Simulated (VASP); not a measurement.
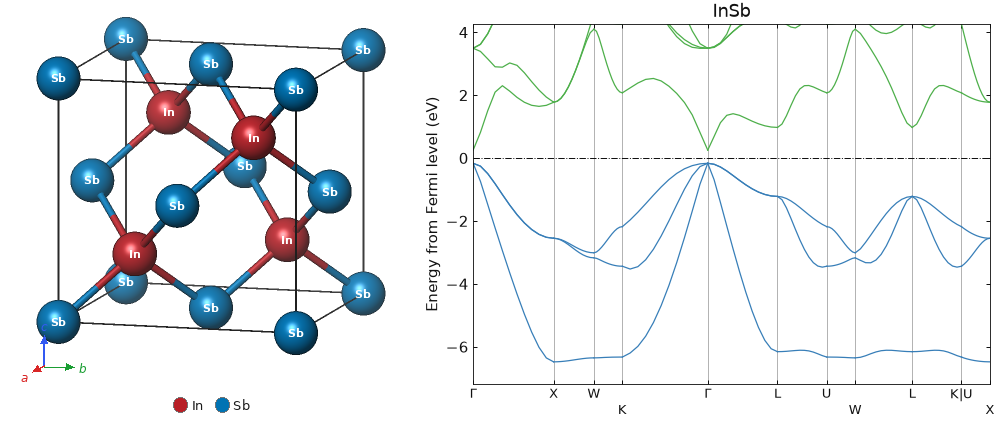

Describe the figure.

Band structure of zincblende InSb, space group F-43m, 2 atoms in the primitive cell (cubic a = 6.521 Å), beside the structure. VASP 6.6.1; HSE06, VASP PAW PBE potentials, release 64 (In_d, Sb), no spin polarisation, no spin-orbit coupling, 5×5×5 k mesh, 520 eV cutoff, Gaussian smearing of 0.02 eV. Energies are counted from the Fermi level.

The material is gapped. The gap along this path is 0.42 eV and direct: both edges lie at Γ. Three bands meet at the valence-band top at Γ: it is triply degenerate (spin aside). The top valence band spans 2.8 eV and the lowest conduction band 3.8 eV. The direct gaps are 2.19 eV at L, 4.25 eV at K and 7.11 eV at W.

The PAW data sets were made with another functional. Spin-orbit coupling is left out, which matters for Sb and In. The k mesh is thin for exact exchange. The cell was derived from a database entry in an earlier step, so it needn't be the measured one.

Run time: the HSE06 band structure behind this (2 atoms in its input) needed 23 min of wall time on 4 MPI ranks of Intel Xeon 6975P-C (Granite Rapids). Command: `mpirun -np 4 vasp_std > vasp.out`. The host was shared with other jobs, which can slow a run.
